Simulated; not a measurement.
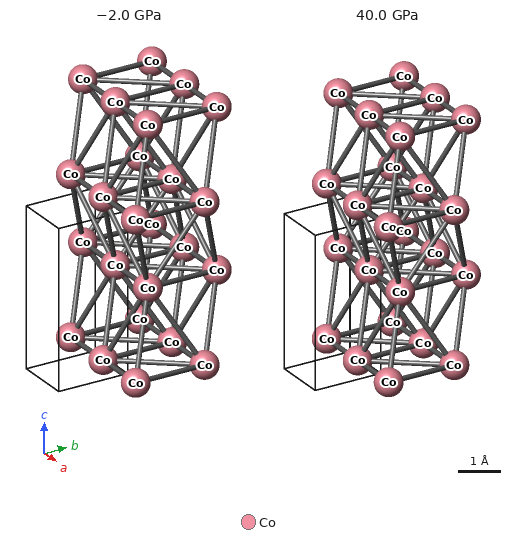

Crystalline Co (set up in P-3m1), relaxed (cell and atoms) at several target pressures. The picture shows the first and the last member. A ball-and-stick model of the cell of the calculation, repeated 3 × 2 × 2 with one cell outlined, seen slightly off an axis.

Computed with an electronic-structure code: DFT PBE, scalar-relativistic, plane waves, PAW. Settings: plane-wave cutoff 420 eV; k-point mesh 18 × 18 × 10 at −2.0 to 20.0, 24 × 24 × 12 at 40.0 GPa; occupations gaussian; smearing width 0.1 eV; collinear spin; cell and atoms relaxed; force threshold 0.008 eV/Å.

```
pressure (GPa)  volume (Å³/atom)  a (Å)  c (Å)
          −2.0            10.949  2.500  4.047
           0.0            10.848  2.492  4.034
           2.0                 ?      ?      ?
           5.0            10.615  2.475  4.003
          10.0            10.408  2.459  3.976
          20.0            10.049  2.431  3.928
          40.0             9.481  2.384  3.851
```

**One row is withheld. What does the calculation give there?**

Murnaghan's form V = V₀(1 + B′P/B₀)^(−1/B′), with V₀ = 10.848 Å³ from the row at zero pressure, fits the other rows with B₀ = 221 GPa and B′ = 4.17 (largest miss 0.003 Å³). At 2.0 GPa it gives 10.848 × (1 + 4.17 × 2.0/221)^(−1/4.17) = 10.752 Å³ per atom. The calculation gives 10.750 Å³/atom (a = 2.485 Å, c = 4.021 Å). The estimate is 0.002 Å³/atom too high. From the first member to the last: Co–Co 2.485 → 2.367 Å, Co–Co 2.500 → 2.384 Å.

The whole series:

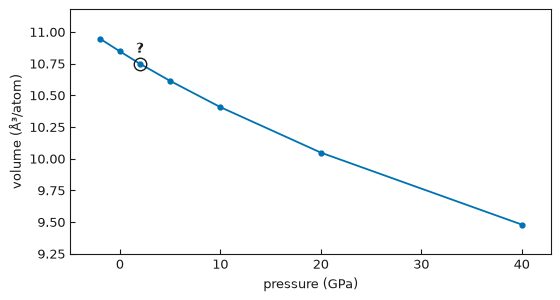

The cells carry a magnetic moment (3.4 to 3.1 μB per cell, summed over the sites, first to last member); only the order that this cell allows was tried.

Run times: 7 of the runs behind this (inputs of 2 atoms) took 50 s to 2.1 min of wall time each (median 75 s), on one thread of Arm Neoverse V1 or Intel Xeon 6975P-C (Granite Rapids). Of these: PBE cell relaxation, 2 min. Launch command: `dft run input.yaml --threads 1 --pin off --max-ram 2560MiB --backend cpu --events-out ev --progress --plain --runs-dir out`. The hosts were shared, so the times are rough. The program was a development build.
